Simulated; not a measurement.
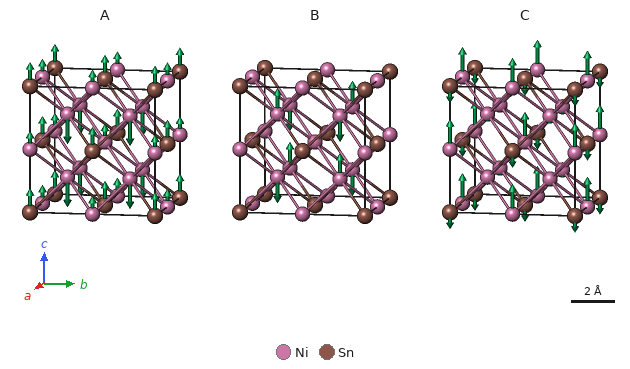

Modes of solid Ni3Sn at 1.02 times its rest volume, space group Fm-3m (No. 225), at the zone centre (one member of each degenerate set). The green arrows are the displacements of the atoms (eigenvector over the root of the mass), of arbitrary overall length and sign. Style: ball-and-stick. Shown: the conventional cell (4 times the calculation's cell), slightly off an axis. Lengths and directions refer to the drawn axes.

Theory: DFT PBE, scalar-relativistic, plane waves, PAW.

The frequencies depend somewhat on the k-mesh and the smearing.

**Which are infrared-active and which Raman-active?**

A is T₁u, infrared-active by symmetry (213 cm⁻¹). B is T₂g, Raman-active by symmetry (144 cm⁻¹). C is T₁u, infrared-active by symmetry (156 cm⁻¹). The crystal has a centre of inversion, so no mode is both. In a metal the free carriers screen the infrared response.

Time and hardware: the PBE phonon run behind this took 1.8 min of wall time on 2 threads of Intel Xeon at 2.7 GHz, with a peak memory of 1.5 GiB. The host was shared, and the program was a development build.
